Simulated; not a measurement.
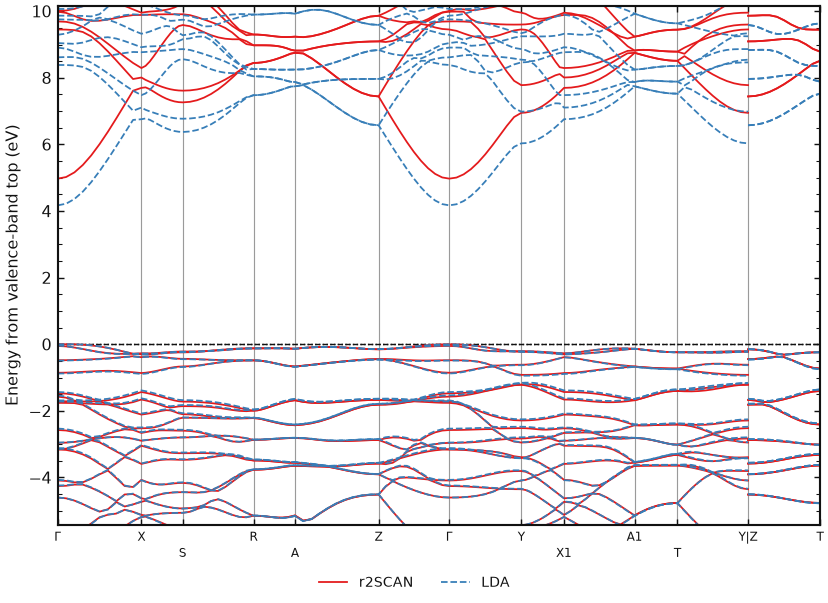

Band structures of Al2O3, space group Cmc2_1, 10 atoms in the primitive cell (a = 5.56 Å, b = 5.56 Å, c = 4.92 Å, α = 90.00°, β = 90.00°, γ = 59.29°), by two methods on the same cell. Each is counted from its own valence-band top.

> How do the methods compare?

r2SCAN gives a gap of 4.97 eV along the path and LDA gives a gap of 4.17 eV along the path. Over the top 3 filled bands the two differ by 0.01 eV on average.

Settings. r2SCAN: built-in PAW, no spin polarisation, no spin-orbit coupling, 6×6×6 k mesh, 500 eV cutoff, Fermi-Dirac smearing of 0.05 eV. LDA: built-in PAW, no spin polarisation, no spin-orbit coupling, 6×6×6 k mesh, 420 eV cutoff, Fermi-Dirac smearing of 0.05 eV.

In reduced coordinates of the cell that was run, X is (0.331, −0.331, 0), S is (0, −0.5, 0), R is (0, −0.5, −0.5), A is (0.331, −0.331, −0.5), Z is (0, 0, −0.5), Y is (−0.5, −0.5, 0), X1 is (−0.331, −0.669, 0), A1 is (−0.331, −0.669, −0.5) and T is (−0.5, −0.5, −0.5). Bands are joined in order of energy. The PAW data sets were made with another functional. LDA, GGA and most meta-GGA functionals understate gaps. The usual form of Al2O3 is corundum.

Wall time of the runs with 10 atoms in the input: LDA band structure, 27 s; r2SCAN band structure, 28 s. They ran on 4 threads of Arm Neoverse V2. Launch command: `dft run input.yaml --threads 4 --pin off --max-ram 11264MiB --backend cpu --events-out ev --progress --plain --runs-dir out`. This isn't a like-for-like benchmark. The hosts were shared with other jobs. The program was a development build.
